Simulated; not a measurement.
The input:

```
crystal:
  lattice:
    - [3.3614136302, 0.0, 0.0]
    - [-1.6807068151, 4.6665806838, 0.0]
    - [0.0, 0.0, 28.6760351336]
  atoms:
    - { symbol: As, position: [0.3339346666, 0.6678693332, 0.2964147575] }
    - { symbol: As, position: [0.0746752989, 0.1493505979, 0.3097806753] }
    - { symbol: Nb, position: [0.4855068743, 0.9710137487, 0.3749902282] }
    - { symbol: As, position: [0.7695803228, 0.5391606456, 0.395633243] }
    - { symbol: As, position: [0.0476396083, 0.0952792166, 0.4467522087] }
    - { symbol: Nb, position: [0.3317130568, 0.6634261135, 0.4673952236] }
    - { symbol: As, position: [0.7425446322, 0.4850892643, 0.5326047764] }
    - { symbol: As, position: [0.4832852645, 0.966570529, 0.5459706942] }
    - { symbol: Nb, position: [0.8941168399, 0.7882336798, 0.6111802471] }
    - { symbol: As, position: [0.1781902883, 0.3563805767, 0.6318232619] }
    - { symbol: As, position: [0.4562495739, 0.9124991477, 0.6829422277] }
    - { symbol: Nb, position: [0.7403230223, 0.4806460446, 0.7035852425] }
basis:
  ecutwfc: 420
kpoints:
  mp_grid: { grid: [9, 6, 1] }
hamiltonian:
  xc: pbesol
scf:
  occupations: { method: gaussian, width: 0.1 }
output:
  forces: true
  eigenvalues: true
  write_density: true
  write_potential: true
  elf: true
  volumetric_format: npy
relax:
  adjacent_minimum: "off"
  f_tol: 0.03
  max_steps: 70
  constraints: [{ sites: [0, 1, 2, 3, 4, 5] }]
efield:
  axis: 3
  dipole_correction: true
  ramp_width: 0.04
```

Command:
```bash
dft run input.yaml --threads 4 --pin off --max-ram 10240MiB --backend cpu --events-out ev --progress --plain --runs-dir out
```

What does the potential across the slab give for the work function?

The work function is 4.03 eV at the right face and 5.43 eV at the left. The vacuum level is 1.40 eV higher at the left than at the right, so the slab carries a dipole along its normal; the ramp in the vacuum, at or near the edge of the plot, is the dipole correction that keeps each side flat. The outermost atoms are 11.4 Å apart, which leaves 17.3 Å of vacuum in a cell 28.7 Å high.

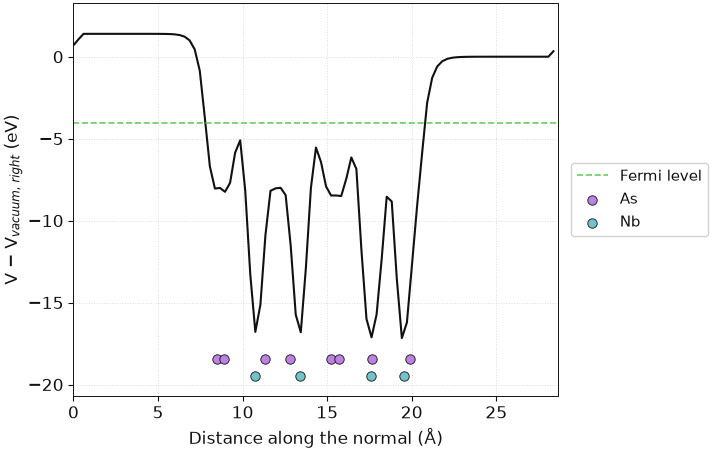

Plane-averaged electrostatic potential energy of an electron across the slab; circles at the bottom mark the heights of the atoms (positions after relaxation).

A run of the PBEsol relaxation behind this (12 atoms in its input) took 3.1 min of wall time on 4 threads of AMD EPYC 9R45 (Zen 5), with a peak memory of 2 GiB. The host was shared with other jobs. The program was a development build.
